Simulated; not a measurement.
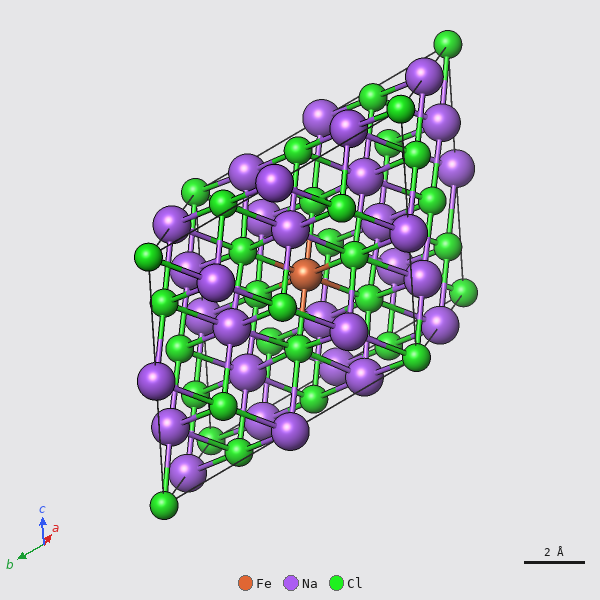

Ball-and-stick drawing of the structure, looking from a general direction. The wireframe shows the supercell. The host is NaCl, in a cell of 32 sites, and the cell is neutral.

**What kind of defect was put in?**

Iron on a sodium site (a substitutional impurity). It is bonded to six Cl in an octahedral arrangement at about 2.7 Å.

Level of theory and settings: DFT PBE, scalar-relativistic, plane waves, PAW, a basis cut at 420 eV, a 2×2×2 sampling of the Brillouin zone, Gaussian smearing of 0.01 eV, collinear spins.

**Does the calculation give a net moment?**

Yes, a net moment of 3.0 μB per cell in this solution.

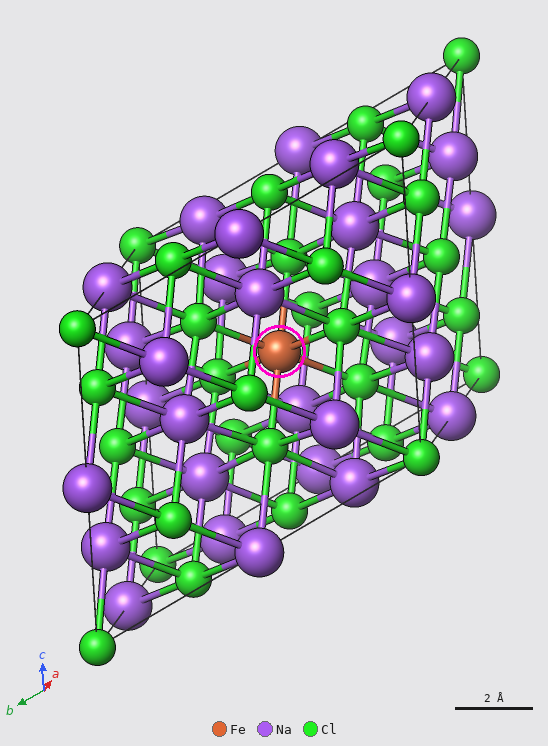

The same cell with a ring at the defect's site.

The atoms were relaxed in the host's cell with DFT PBE, scalar-relativistic, plane waves, PAW.

The PBE relaxation behind this (32 atoms in its input) took 31 s of wall time on 4 threads of Arm Neoverse V2, with a peak memory of 2.3 GiB. The machine was shared with other jobs. The program was a development build.
